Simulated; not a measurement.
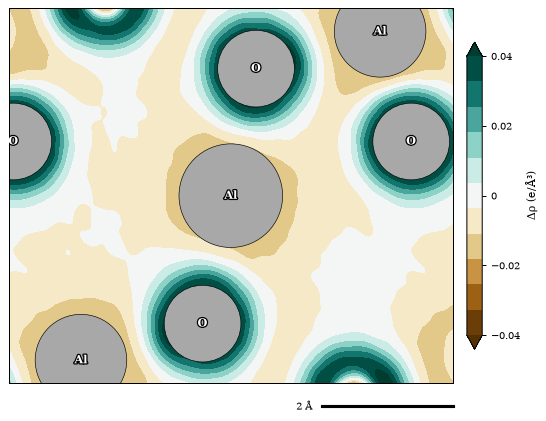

Al2O3. Difference of the valence pseudo-densities of two functionals at the same geometry, on the (101̄) plane of the calculation cell: one of LDA and r2SCAN less the other.

Both computed with an electronic-structure code (plane waves, PAW), on the same k-point mesh. Grey discs cover the atomic cores.

```yaml
crystal:
  lattice:
    - [3.03480, 0.00000, 0.00000]
    - [-1.51740, 0.87607, 5.83508]
    - [1.51740, -2.62821, 0.00000]
  atoms:
    - { symbol: Al, position: [0.80705, 0.42115, 0.80705] }
    - { symbol: Al, position: [0.30681, 0.92044, 0.30681] }
    - { symbol: O, position: [0.97180, 0.91541, 0.97180] }
    - { symbol: O, position: [0.41787, 0.25362, 0.41787] }
    - { symbol: O, position: [0.19346, 0.58038, 0.19346] }
```

**Which was subtracted from which, and what does the map show?**

It is r2SCAN less LDA. Against LDA, r2SCAN gives less density around Al (−0.010 e/Å³ on average at 1.0 Å from the nucleus), more density around O (+0.022 e/Å³ on average at 0.7 Å from the nucleus) and less density in the space between the atoms (−0.004 e/Å³ on average).

Wall-clock times with 5 atoms in the input: LDA single point, 3.3 min; r2SCAN single point, 4.8 min. They ran on one thread of Intel Xeon at 2.5 GHz (Skylake/Cascade Lake). This isn't a like-for-like benchmark. The hosts were shared with other jobs. The program was a development build.
